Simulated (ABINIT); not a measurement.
# Electronic-structure run, with input and output: BaF$_{2}$

BaF$_{2}$ (3 atoms in the cell), computed with Kohn-Sham DFT of a periodic cell, r2SCAN, unnamed-code NC r2SCAN (ABINIT 10.8.3).

The structure derives from an entry of the Crystallography Open Database. The run did not end well.

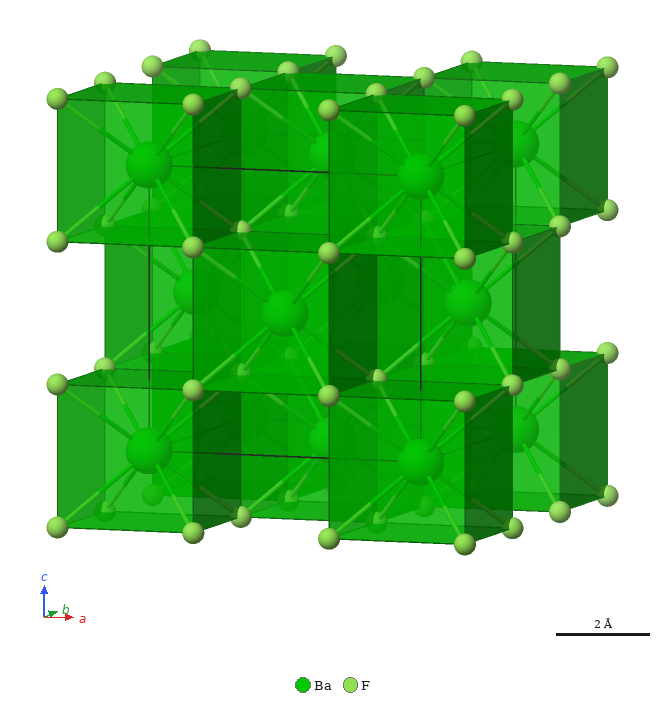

*The input geometry (polyhedral view of the cell 4 times as large as that of the calculation, set on its symmetry axes, seen slightly off an axis; polyhedra are completed across the faces of the cell). An atom can appear more than once, as a periodic image.*

Outcome:

- outcome: stopped at the time limit
- space group (tolerance 0.01 Å): Fm-3m (225)
- electrons treated: 24
- free energy: −2411.4058 eV
- Fermi energy: 4.796 eV
- gap on the k-point mesh: 7.44 eV
- pressure: −0.27 GPa
- largest force (length of the vector): under 0.001 eV/Å
- hardware: 4 threads of Arm Neoverse V1, 24 GiB of memory available, shared host
- wall time: 34 min
- peak memory: 0.44 GiB

Diagnosis:

The run was cut off by its time limit, so the output is incomplete.

The input:
```
ndtset 2

pp_dirpath "./"
pseudos "Ba.upf, F.upf"

acell 4.384132754 4.384132754 4.384132754 Angstrom
rprim
     0.0000000000     0.7071067812     0.7071067812
     0.7071067812     0.0000000000     0.7071067812
     0.7071067812     0.7071067812     0.0000000000
ntypat 2
znucl 56 9
natom 3
typat 1 2 2
xred
     0.0000000000     0.0000000000     0.0000000000
     0.7500000000     0.7500000000     0.7500000000
     0.2500000000     0.2500000000     0.2500000000

ecut 55.0

ixc -497498
usekden 1
nc_xccc_gspace 1
boxcutmin 3.0

occopt 3
tsmear 0.00183747

nstep 100

iomode 3
prtwf 0
prteig 0
prtebands 0
prtden1 1
prtkden1 1

kptopt1 1
ngkpt1 6 6 6
nshiftk1 1
shiftk1 0.0 0.0 0.0
nband1 16
tolvrs1 1.0e-9

iscf2 -2
getden2 1
getkden2 1
nband2 22
nbdbuf2 4
tolwfr2 1.0e-11
kptopt2 -9
ndivsm2 5
prteig2 1
kptbounds2
     0.0000000000     0.0000000000     0.0000000000
     0.5000000000     0.0000000000     0.5000000000
     0.5000000000     0.2500000000     0.7500000000
     0.3750000000     0.3750000000     0.7500000000
     0.0000000000     0.0000000000     0.0000000000
     0.5000000000     0.5000000000     0.5000000000
     0.6250000000     0.2500000000     0.6250000000
     0.5000000000     0.2500000000     0.7500000000
     0.5000000000     0.5000000000     0.5000000000
     0.3750000000     0.3750000000     0.7500000000
```

Launched with:
```bash
mpirun --bind-to none -np 4 abinit run.abi > log 2>&1
```

Output:
```
.Version 10.8.3 of ABINIT
 DATASET    1 : space group Fm -3 m (#225); Bravais cF (face-center cubic)
================================================================================
 Values of the parameters that define the memory need for DATASET  1.
     intxc =       0    ionmov =       0      iscf =       7    lmnmax =       9
     lnmax =       9     mgfft =      90  mpssoang =       4    mqgrid =    3001
     natom =       3  nloc_mem =       1    nspden =       1   nspinor =       1
    nsppol =       1      nsym =      48    n1xccc =    2501    ntypat =       2
    occopt =       3   xclevel =       2
       mpw =        7854          nfft =      729000          nkpt =          16
================================================================================
================================================================================

 DATASET    2 : space group Fm -3 m (#225); Bravais cF (face-center cubic)
================================================================================
 Values of the parameters that define the memory need for DATASET  2.
     intxc =       0    ionmov =       0      iscf =      -2    lmnmax =       9
     lnmax =       9     mgfft =      90  mpssoang =       4    mqgrid =    3001
     natom =       3  nloc_mem =       1    nspden =       1   nspinor =       1
    nsppol =       1      nsym =      48    n1xccc =    2501    ntypat =       2
    occopt =       3   xclevel =       2
       mpw =        7884          nfft =      729000          nkpt =          87
================================================================================
================================================================================

--------------------------------------------------------------------------------
------------- Echo of variables that govern the present computation ------------
--------------------------------------------------------------------------------
 -outvars: echo values of preprocessed input variables --------
            acell      8.2848102047E+00  8.2848102047E+00  8.2848102047E+00 Bohr
              amu      1.37327000E+02  1.89984032E+01
        boxcutmin      3.00000000E+00
             ecut      5.50000000E+01 Hartree
           getden1          0
           getden2          1
          getkden1          0
          getkden2          1
             iscf1          7
             iscf2         -2
                       outvar_i_n : Printing only first  50 k-points.
              ixc     -497498
           jdtset        1    2
                       outvar_i_n : Printing only first  50 k-points.
           kptopt1          1
           kptopt2         -9
         kptrlatt        6    0    0      0    6    0      0    0    6
          kptrlen1     4.97088612E+01
          kptrlen2     3.00000000E+01
            natom           3
            nband1         16
            nband2         22
           nbdbuf1          0
           nbdbuf2          4
   nc_xccc_gspace           1
           ndtset           2
           ndivsm1          0
           ndivsm2          5
            ngfft          90      90      90
             nkpt1         16
             nkpt2         87
            nstep         100
             nsym          48
           ntypat           2
           occopt           3
        prtebands           0
           prteig1          0
           prteig2          1
          prtkden           1
            prtwf           0
            rprim      0.0000000000E+00  7.0710678120E-01  7.0710678120E-01
                       7.0710678120E-01  0.0000000000E+00  7.0710678120E-01
                       7.0710678120E-01  7.0710678120E-01  0.0000000000E+00
           shiftk1     0.00000000E+00  0.00000000E+00  0.00000000E+00
           shiftk2     5.00000000E-01  5.00000000E-01  5.00000000E-01
          spgroup         225
           tolvrs1     1.00000000E-09
           tolvrs2     0.00000000E+00
           tolwfr1     0.00000000E+00
           tolwfr2     1.00000000E-11
           tsmear      1.83747000E-03 Hartree
            typat      1  2  2
          usekden           1
                       outvars : Printing only first  50 k-points.
           xangst      0.0000000000E+00  0.0000000000E+00  0.0000000000E+00
                       4.6500750001E+00  4.6500750001E+00  4.6500750001E+00
                       1.5500250000E+00  1.5500250000E+00  1.5500250000E+00
            xcart      0.0000000000E+00  0.0000000000E+00  0.0000000000E+00
                       8.7873682150E+00  8.7873682150E+00  8.7873682150E+00
                       2.9291227383E+00  2.9291227383E+00  2.9291227383E+00
             xred      0.0000000000E+00  0.0000000000E+00  0.0000000000E+00
                       7.5000000000E-01  7.5000000000E-01  7.5000000000E-01
                       2.5000000000E-01  2.5000000000E-01  2.5000000000E-01
            znucl       56.00000    9.00000

================================================================================

 chkinp: Checking input parameters for consistency, jdtset=   1.

 chkinp: Checking input parameters for consistency, jdtset=   2.

================================================================================
== DATASET  1 ==================================================================

--- !DatasetInfo
iteration_state: {dtset: 1, }
dimensions: {natom: 3, nkpt: 16, mband: 16, nsppol: 1, nspinor: 1, nspden: 1, mpw: 7854, }
cutoff_energies: {ecut:  55.0, pawecutdg:  -1.0, }
electrons: {nelect:   2.40000000E+01, charge:   0.00000000E+00, occopt:   3.00000000E+00, tsmear:   1.83747000E-03, }
meta: {optdriver: 0, ionmov: 0, optcell: 0, iscf: 7, paral_kgb: 0, }
...

 Real(R)+Recip(G) space primitive vectors, cartesian coordinates (Bohr,Bohr^-1):
 R(1)=  0.0000000  5.8582455  5.8582455  G(1)= -0.0853498  0.0853498  0.0853498
 R(2)=  5.8582455  0.0000000  5.8582455  G(2)=  0.0853498 -0.0853498  0.0853498
 R(3)=  5.8582455  5.8582455  0.0000000  G(3)=  0.0853498  0.0853498 -0.0853498
 Unit cell volume ucvol=  4.0209872E+02 bohr^3
 Angles (23,13,12)=  6.00000000E+01  6.00000000E+01  6.00000000E+01 degrees

 getcut: wavevector=  0.0000  0.0000  0.0000  ngfft=  90  90  90
         ecut(hartree)=     55.000   => boxcut(ratio)=   3.25437

 getcut : COMMENT -
  Note that boxcut > 2.2 ; recall that boxcut=Gcut(box)/Gcut(sphere) = 2
  is sufficient for exact treatment of convolution.
  Such a large boxcut is a waste : you could raise ecut
  e.g. ecut=  145.625312 Hartrees makes boxcut=2

--- Pseudopotential description ------------------------------------------------
- pspini: atom type   1  psp file is ./Ba.upf
12 -645642 3 -1 2501                          pspcod,pspxc,lmax,lloc,mmax
     nproj     3     2     2     2

- pspini: atom type   2  psp file is ./F.upf
12 -645642 2 -1 2501                          pspcod,pspxc,lmax,lloc,mmax
     nproj     2     2     1     0

   8.60326957E+02                                ecore*ucvol(ha*bohr**3)
--------------------------------------------------------------------------------

================================================================================

--- !BeginCycle
iteration_state: {dtset: 1, }
solver: {iscf: 7, nstep: 100, nline: 4, wfoptalg: 0, }
tolerances: {tolvrs: 1.00E-09, }
...

     iter   Etot(hartree)      deltaE(h)  residm     vres2
 ETOT  1  -87.469096549660    -8.747E+01 1.024E+00 3.358E+03
 ETOT  2  -88.200488290334    -7.314E-01 4.911E-02 1.534E+04
 ETOT  3  -88.526709555863    -3.262E-01 5.268E-03 3.780E+03
 ETOT  4  -88.592615974105    -6.591E-02 4.679E-03 1.010E+03
 ETOT  5  -88.616463086196    -2.385E-02 6.098E-03 5.544E+01
 ETOT  6  -88.617503920922    -1.041E-03 4.596E-03 4.122E+00
 ETOT  7  -88.617523647523    -1.973E-05 7.594E-04 6.792E-01
 ETOT  8  -88.617528511041    -4.864E-06 3.002E-04 6.579E-02
 ETOT  9  -88.617528750433    -2.394E-07 8.502E-04 9.204E-03
 ETOT 10  -88.617528747953     2.481E-09 2.266E-04 4.425E-03
 ETOT 11  -88.617528766372    -1.842E-08 4.527E-04 1.907E-04
 ETOT 12  -88.617528768793    -2.421E-09 1.526E-04 5.781E-06
 ETOT 13  -88.617528768849    -5.640E-11 7.318E-04 6.930E-07
 ETOT 14  -88.617528768870    -2.063E-11 8.888E-05 1.627E-08
 ETOT 15  -88.617528768875    -5.627E-12 1.486E-04 2.777E-10

 At SCF step   15       vres2   =  2.78E-10 < tolvrs=  1.00E-09 =>converged.

Result for kinetic energy density :

--------------------------------------------------------------------------------
 Total kinetic energy density [Ha/Bohr^3]
)     Maximum=    1.8935E+01  at reduced coord.    0.7444    0.7556    0.7556
)     Minimum=    1.9780E-04  at reduced coord.    0.5000    0.5000    0.5000
   Integrated=    3.9549E+01
--------------------------------------------------------------------------------

 Cartesian components of stress tensor (hartree/bohr^3)
  sigma(1 1)=  9.15338673E-06  sigma(3 2)=  0.00000000E+00
  sigma(2 2)=  9.15338673E-06  sigma(3 1)=  0.00000000E+00
  sigma(3 3)=  9.15338673E-06  sigma(2 1)=  0.00000000E+00

--- !ResultsGS
iteration_state: {dtset: 1, }
comment   : Summary of ground state results
lattice_vectors:
- [  0.0000000,   5.8582455,   5.8582455, ]
- [  5.8582455,   0.0000000,   5.8582455, ]
- [  5.8582455,   5.8582455,   0.0000000, ]
lattice_lengths: [   8.28481,    8.28481,    8.28481, ]
lattice_angles: [ 60.000,  60.000,  60.000, ] # degrees, (23, 13, 12)
lattice_volume:   4.0209872E+02
convergence: {deltae: -5.627E-12, res2:  2.777E-10, residm:  1.486E-04, diffor: null, }
etotal    :  -8.86175288E+01
entropy   :   0.00000000E+00
fermie    :   1.76265627E-01
cartesian_stress_tensor: # hartree/bohr^3
- [  9.15338673E-06,   0.00000000E+00,   0.00000000E+00, ]
- [  0.00000000E+00,   9.15338673E-06,   0.00000000E+00, ]
- [  0.00000000E+00,   0.00000000E+00,   9.15338673E-06, ]
pressure_GPa:  -2.6930E-01
xred      :
- [  0.0000E+00,   0.0000E+00,   0.0000E+00, Ba]
- [  7.5000E-01,   7.5000E-01,   7.5000E-01,  F]
- [  2.5000E-01,   2.5000E-01,   2.5000E-01,  F]
cartesian_forces: # hartree/bohr
- [ -4.78784780E-31,   5.38632878E-31,  -2.39392390E-31, ]
- [  4.18936683E-31,  -5.38632878E-31,  -5.98480976E-32, ]
- [  5.98480976E-32,   0.00000000E+00,   2.99240488E-31, ]
force_length_stats: {min:   3.05166617E-31, max:   7.59387226E-31, mean:   5.83182210E-31, }
...

 Integrated electronic density in atomic spheres:
 ------------------------------------------------
 Atom  Sphere_radius  Integrated_density
    1        2.00000          5.24443141
    2        2.00000          7.05902440
    3        2.00000          7.05902440
================================================================================

 ----iterations are completed or convergence reached----

 Mean square residual over all n,k,spin=   60.742E-08; max=  14.859E-05
 reduced coordinates (array xred) for    3 atoms
       0.000000000000      0.000000000000      0.000000000000
       0.750000000000      0.750000000000      0.750000000000
       0.250000000000      0.250000000000      0.250000000000
 rms dE/dt=  3.4708E-30; max dE/dt=  5.2591E-30; dE/dt below (all hartree)
    1       0.000000000000      0.000000000000      0.000000000000
    2       0.000000000000     -0.000000000000      0.000000000000
    3       0.000000000000     -0.000000000000      0.000000000000

 cartesian coordinates (angstrom) at end:
    1      0.00000000000000     0.00000000000000     0.00000000000000
    2      4.65007500005165     4.65007500005165     4.65007500005165
    3      1.55002500001722     1.55002500001722     1.55002500001722

 cartesian forces (hartree/bohr) at end:
    1     -0.00000000000000     0.00000000000000    -0.00000000000000
    2      0.00000000000000    -0.00000000000000    -0.00000000000000
    3      0.00000000000000     0.00000000000000     0.00000000000000
 frms,max,avg= 3.5574815E-31 5.3863288E-31   0.000E+00  0.000E+00  0.000E+00 h/b

 cartesian forces (eV/Angstrom) at end:
    1     -0.00000000000000     0.00000000000000    -0.00000000000000
    2      0.00000000000000    -0.00000000000000    -0.00000000000000
    3      0.00000000000000     0.00000000000000     0.00000000000000
 frms,max,avg= 1.8293306E-29 2.7697616E-29   0.000E+00  0.000E+00  0.000E+00 e/A
 length scales=  8.284810204682  8.284810204682  8.284810204682 bohr
              =  4.384132754000  4.384132754000  4.384132754000 angstroms
 Fermi (or HOMO) energy (hartree) =   0.17627   Average Vxc (hartree)=  -0.35307
 Eigenvalues (hartree) for nkpt=  16  k points:
 kpt#   1, nband= 16, wtk=  0.00463, kpt=  0.0000  0.0000  0.0000 (reduced coord)
  -0.85623   -0.72804   -0.72248   -0.28123   -0.28123   -0.28123   -0.04502   -0.04502
  -0.04502    0.00475    0.00475    0.00475    0.28117    0.37578    0.37578    0.46150
      occupation numbers for kpt#   1
   2.00000    2.00000    2.00000    2.00000    2.00000    2.00000    2.00000    2.00000
   2.00000    2.00000    2.00000    2.00000    0.00000    0.00000    0.00000    0.00000
 prteigrs : prtvol=0 or 1, do not print more k-points.

--- !EnergyTerms
iteration_state     : {dtset: 1, }
comment             : Components of total free energy in Hartree
kinetic             :  3.95493196341451E+01
hartree             :  2.11718485764205E+01
xc                  : -2.88400180363863E+01
Ewald energy        : -5.28801067627211E+01
psp_core            :  2.13959137020993E+00
local_psp           : -6.52430907575105E+01
non_local_psp       : -4.51507279303300E+00
internal            : -8.86175287688753E+01
'-kT*entropy'       :  1.87991019907061E-15
total_energy        : -8.86175287688753E+01
total_energy_eV     : -2.41140580349420E+03
band_energy         : -6.50006866420515E+00
...

 Cartesian components of stress tensor (hartree/bohr^3)
  sigma(1 1)=  9.15338673E-06  sigma(3 2)=  0.00000000E+00
  sigma(2 2)=  9.15338673E-06  sigma(3 1)=  0.00000000E+00
  sigma(3 3)=  9.15338673E-06  sigma(2 1)=  0.00000000E+00

-Cartesian components of stress tensor (GPa)         [Pressure= -2.6930E-01 GPa]
- sigma(1 1)=  2.69301935E-01  sigma(3 2)=  0.00000000E+00
- sigma(2 2)=  2.69301935E-01  sigma(3 1)=  0.00000000E+00
- sigma(3 3)=  2.69301935E-01  sigma(2 1)=  0.00000000E+00

================================================================================
== DATASET  2 ==================================================================

--- !DatasetInfo
iteration_state: {dtset: 2, }
dimensions: {natom: 3, nkpt: 87, mband: 22, nsppol: 1, nspinor: 1, nspden: 1, mpw: 7884, }
cutoff_energies: {ecut:  55.0, pawecutdg:  -1.0, }
electrons: {nelect:   2.40000000E+01, charge:   0.00000000E+00, occopt:   3.00000000E+00, tsmear:   1.83747000E-03, }
meta: {optdriver: 0, ionmov: 0, optcell: 0, iscf: -2, paral_kgb: 0, }
...

 mkfilename : getden/=0, take file _DEN from output of DATASET   1.

 mkfilename : getkden/=0, take file _KDEN from output of DATASET   1.

 Real(R)+Recip(G) space primitive vectors, cartesian coordinates (Bohr,Bohr^-1):
 R(1)=  0.0000000  5.8582455  5.8582455  G(1)= -0.0853498  0.0853498  0.0853498
 R(2)=  5.8582455  0.0000000  5.8582455  G(2)=  0.0853498 -0.0853498  0.0853498
 R(3)=  5.8582455  5.8582455  0.0000000  G(3)=  0.0853498  0.0853498 -0.0853498
 Unit cell volume ucvol=  4.0209872E+02 bohr^3
 Angles (23,13,12)=  6.00000000E+01  6.00000000E+01  6.00000000E+01 degrees

 getcut: wavevector=  0.0000  0.0000  0.0000  ngfft=  90  90  90
         ecut(hartree)=     55.000   => boxcut(ratio)=   3.25437

 getcut : COMMENT -
  Note that boxcut > 2.2 ; recall that boxcut=Gcut(box)/Gcut(sphere) = 2
  is sufficient for exact treatment of convolution.
  Such a large boxcut is a waste : you could raise ecut
  e.g. ecut=  145.625312 Hartrees makes boxcut=2

--------------------------------------------------------------------------------

================================================================================
```
